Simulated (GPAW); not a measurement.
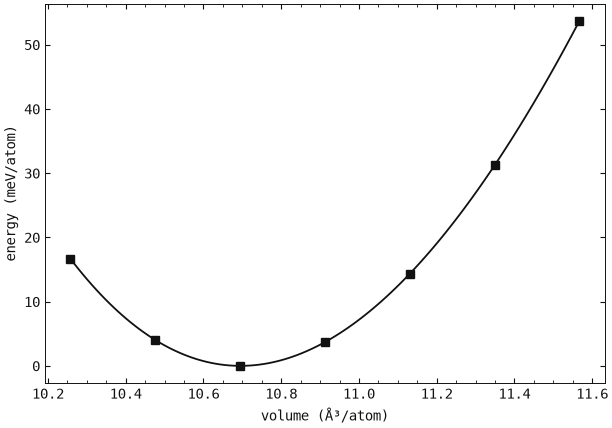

The plot gives the computed energy against volume for HfO₂, space group P4_2/nmc (No. 137).

Starting cell:
```
CELL_PARAMETERS angstrom
3.55802 0.00000 0.00000
0.00000 3.55802 0.00000
0.00000 0.00000 5.17186
ATOMIC_POSITIONS crystal
Hf 0.00000 0.00000 0.00000
Hf 0.50000 0.50000 0.50000
O 0.00000 0.50000 0.19721
O 0.50000 0.00000 0.30279
O 0.50000 0.00000 0.80279
O 0.00000 0.50000 0.69721
```

Computed with GPAW 26.7.0: PAW DFT in plane waves, on a grid or in atomic orbitals, no spin polarisation; energies at scaled volumes of the given cell, shape and fractions fixed, counted from the fit's minimum, third-order Birch-Murnaghan fit. Level: LDA.

- k mesh: 5×5×4
- occupations: Fermi–Dirac
- smearing width: 0.05 eV
- potentials: GPAW PAW data sets (gpaw data 1.2.1)
- wave cutoff: 800 eV
- program settings: basis pw

This calculation gives: equilibrium volume 10.70 Å³/atom and bulk modulus 278 GPa.

Now the level changes from LDA to PBE. Predict the effect.

The equilibrium volume rises from 10.70 to 11.36 Å³/atom (+6.2 %) and the bulk modulus falls from 278 to 243 GPa (−13 %). As usual, the local density approximation binds more tightly than this gradient-corrected functional.

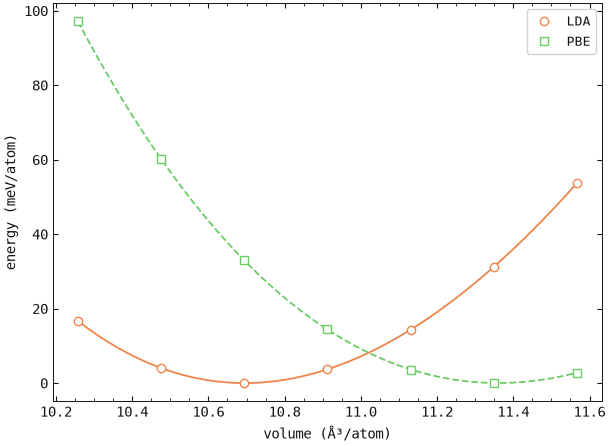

The two results together.

For both, limits of the calculation: the atomic fractions, and in a volume scan the shape, are frozen while scaling, which makes layered, chain and framework solids too stiff.

V0 and the bulk modulus come from third-order Birch–Murnaghan fits.

Wall-clock times with 6 atoms in the input: PBE equation of state, 5.2 min; LDA equation of state, 5.6 min. They ran on one thread of Arm Neoverse V2. Each time covers all that its run computed. The hosts were shared with other jobs.
